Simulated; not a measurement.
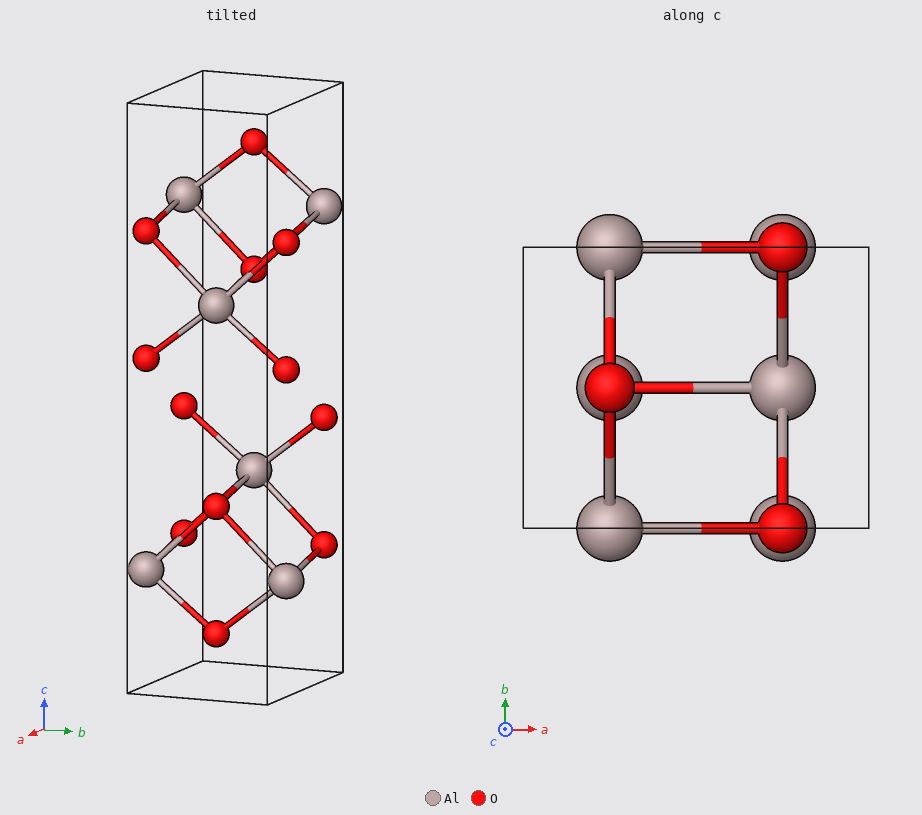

Crystal structure, ball-and-stick style, seen slightly off an axis and along the c axis. The lines enclose the conventional unit cell; boundary atoms appear with their images. Cell: a = 3.64 Å, b = 2.96 Å, c = 11.61 Å, α = 90.00°, β = 90.00°, γ = 90.00°.

The structure was taken from a structure listed in the Materials Project. The crystal was then opened or pressed together across a cut. It was run through an electronic-structure code as a DFT input.

State composition, symmetry and coordination.

The material is AlO₂. Space group: Pmma (No. 51). Lattice: primitive orthorhombic. In the cell are 4 Al, 8 O, which makes 4 formula units. Al bonds to six O at about 1.9 to 2.0 Å. Numbers of contacts at bonding distance: O 2 to 4 (mean 3.0). The contacts within bonding distance build AlO2 layers parallel to (001).

Level of theory and settings: DFT PBE+D3(BJ), scalar-relativistic, plane waves, PAW, a kinetic-energy cutoff of 420 eV, k-points about 0.13 Å⁻¹ apart, Gaussian smearing of 0.15 eV, collinear spins.

Which atoms carry magnetic moments in this run, and how do they order?

The state reached is ferromagnetic. Sizes: O 0.7 μB; net moment 3.9 μB in the run's cell of 12 atoms.

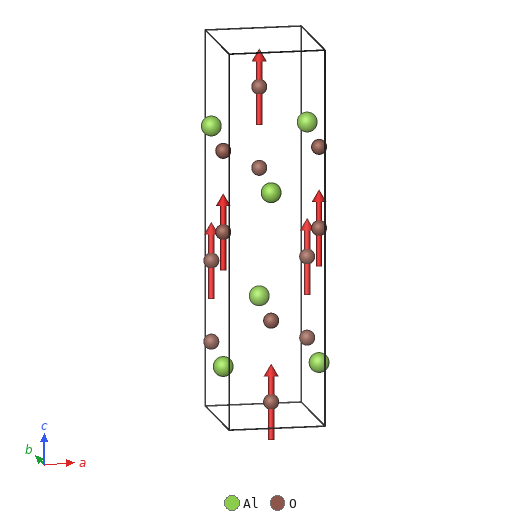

Site moments above 0.25 μB as arrows, small induced ones on non-metal atoms left out (red along the largest or up, blue against, purple across). The run's cell of 12 atoms is drawn, so axes and origin can differ from the first picture.

Metal or not?

No gap: in this calculation bands cross the Fermi level.

Is this the optimised geometry for these settings?

No. The largest force is 0.44 eV/Å, on Al. The pressure is -0.3 GPa. The stress isn't hydrostatic: its largest component is 1.4 GPa in size.

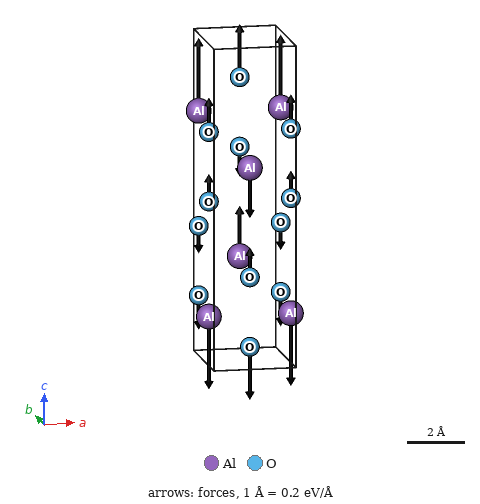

The forces as arrows. The run's cell of 12 atoms is drawn, so axes and origin can differ from the first picture.

Cost: the PBE+D3(BJ) single point behind this (12 atoms in its input) took 2.3 min of wall time on 2 threads of AMD EPYC 7R43 (Zen 3), with a peak memory of 1.4 GiB. Launch command: `dft run input.yaml --threads 2 --pin off --max-ram 5120MiB --backend cpu --events-out ev --progress --plain --runs-dir out`. The host was shared, and the program was a development build.
